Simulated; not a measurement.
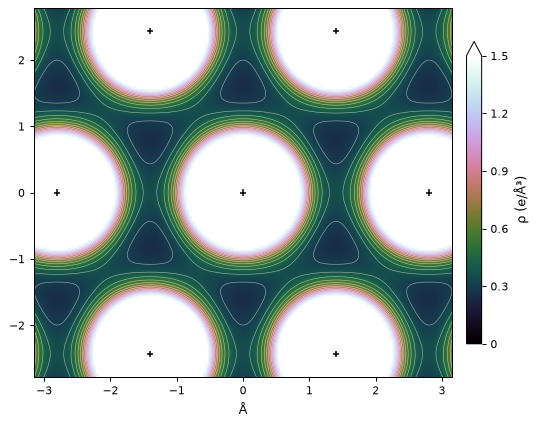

The valence pseudo-density on a plane through atoms (crosses mark nuclei in the plane).

Computed with DFT PBE, scalar-relativistic, plane waves, PAW.

Candidates:
A. Pt, a = 3.97 Å, b = 3.97 Å, c = 3.97 Å, α = 90.00°, β = 90.00°, γ = 90.00°. Space group Fm-3m.
B. Si (slab), a = 3.87 Å, b = 3.87 Å, c = 28.42 Å, α = 90.00°, β = 90.00°, γ = 120.00°. 
C. ZrSiS (slab), a = 3.55 Å, b = 3.55 Å, c = 29.30 Å, α = 90.00°, β = 90.00°, γ = 90.00°. 

### Which system is this?

Candidate A: Pt on the (111) plane of the conventional cell, which holds Pt. Pt–Pt (2.81 Å): the density is about 0.36 e/Å³ at the midpoint.

Time and hardware: 3 timed runs behind this needed 4.9 s to 4.7 min of wall time each, on 1 to 2 threads of Intel Xeon Platinum 8375C (Ice Lake) or Intel Xeon at 2.7 GHz. Shared hosts; development build.
